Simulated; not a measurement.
System: substitution (removed Sn, added Ti) in SnO.

Structure:
```xyz
4
Lattice="3.8683 0.0000 0.0000 0.0000 3.8683 0.0000 0.0000 0.0000 5.0662" Properties=species:S:1:pos:R:3 pbc="T T T"
Sn    0.0000    1.9342    1.1591
Sn    1.9342    0.0000    3.9071
O     1.9342    1.9342    0.0000
O     0.0000    0.0000    0.0000
```

How it was computed, with an electronic-structure code: charge states of a point defect in a periodic supercell, each relaxed, energies over the elements' standard states with the Fermi level at the host's valence band top, point-charge and potential alignment terms added, no band filling term, levels over that top; plane waves with PAW datasets; energies extrapolated to zero smearing. Level: PBE, allowed.

host atoms in supercell 32; wave cutoff 420 eV; k mesh 3×3×3; occupations Gaussian; smearing width 0.02 eV; k shift (0, 0, 0) (mesh steps); start displacement 0 Å; defect kind substitution; removed element Sn; added element Ti; defect place (0, 0.5, 0.2288) (fraction of the host cell vector); host gap 0.494 eV; static dielectric xx yy zz (22.13, 22.13, 11.77).

Describe the result: the formation energy of each charge state against the Fermi level.

Of the charges run, +1 is the lowest at every Fermi level in the gap, so no transition level between them lies inside it. Of the charges run, the lowest is +1 at the valence band top, +1 at mid-gap and +1 at the conduction band bottom, 0.49 eV higher. With the Fermi level at mid-gap the formation energy is −1.8 eV against the elements' standard states.

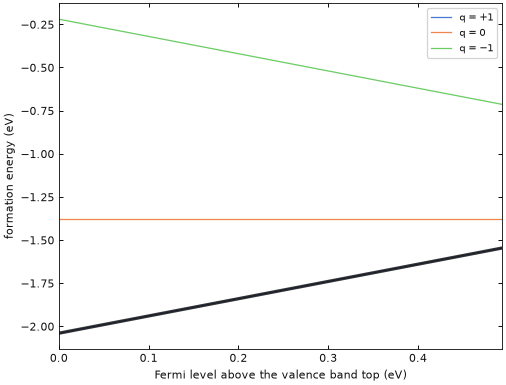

The thick line follows the lowest charge state; the axis spans the host's computed gap.

Caveats: a crossing between the sampled k points may be missed; charged cell in a neutralising background; coarse k mesh; fractional moment from partly filled bands; narrow smearing for a metal; odd k mesh can miss points on the zone edge; potential alignment in doubt; small supercell; starting moments lost; symmetry that the supercell leaves at the site kept.

Wall time of the runs with 32 atoms in the input: PBE single point, 25 s on 4 threads of Intel Xeon at 2.5 GHz (Skylake/Cascade Lake); PBE relaxation (3 runs), 2.1 to 5.8 min each on 4 threads of Intel Xeon 6975P-C (Granite Rapids). Launch command: `dft run input.yaml --threads 4 --pin off --max-ram 10240MiB --backend cpu --events-out ev --progress --plain --runs-dir out`. The times give a sense of scale, and aren't a controlled comparison. The machines were shared, and the program was a development build.
